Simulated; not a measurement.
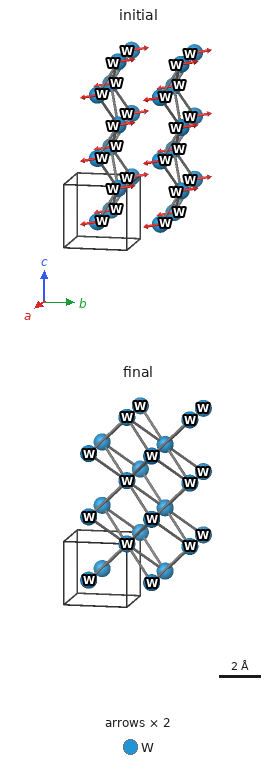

The structure of solid W (set up in P-1) before (top) and after (bottom) a relaxation, at one scale. The red arrows give the displacements, magnified 2 times.

Style: ball-and-stick. Shown: the cell of the calculation, repeated 2 × 2 × 3 with one cell outlined, slightly off an axis.

Case: all atoms moved at random, sigma 0.4 Å for each component; relaxed back.

These are results of DFT r2SCAN, scalar-relativistic, plane waves, PAW, not measurements. Set-up: plane-wave cutoff 500 eV; k-point mesh 10 × 10 × 10; occupations gaussian; smearing width 0.15 eV; no spin polarisation; cell and atoms relaxed; force threshold 0.01 eV/Å; at most 80 steps.

**What changed between the two?**

The largest moves, 0.44 Å, are those of W atoms. The lattice vectors keep their values. Among the contacts that change: W–W 3.465 → 2.744 Å, W–W 2.140 → 2.744 Å, W–W 3.335 → 2.744 Å, W–W 3.284 → 2.744 Å. New near contacts form: W–W (3.33 → 2.74 Å), W–W (3.46 → 2.74 Å). Bond angles that change, for instance: W–W–W 142.9° → 109.5°, W–W–W 141.6° → 109.5°, W–W–W 90.0° → 70.5°. The space group (tolerance 0.01 Å) goes from P-1 (No. 2) to Im-3m (No. 229). Over 4 accepted moves (6 points after the start) the energy falls by 4.231 eV per cell of the calculation. Largest force component: 7.7 eV/Å at the start, 0.00041 eV/Å at the end. Pressure: 62.92 GPa at the start and 0.00 GPa at the end. The line search rejected the trial step at point 3 of the run, counted from 0. The SCF was repeated once at an unchanged geometry on a basis and grid sized afresh for the cell, which shifted the energy by less than 0.05 meV per cell of the calculation at most.

Time and hardware: the r2SCAN cell relaxation behind this (2 atoms in its input) needed 4.3 min of wall time on one thread of Arm Neoverse V1, with a peak memory of 0.7 GiB. Command: `dft run input.yaml --threads 1 --pin off --max-ram 2560MiB --backend cpu --events-out ev --progress --plain --runs-dir out`. The host was shared with other jobs. The program was a development build.
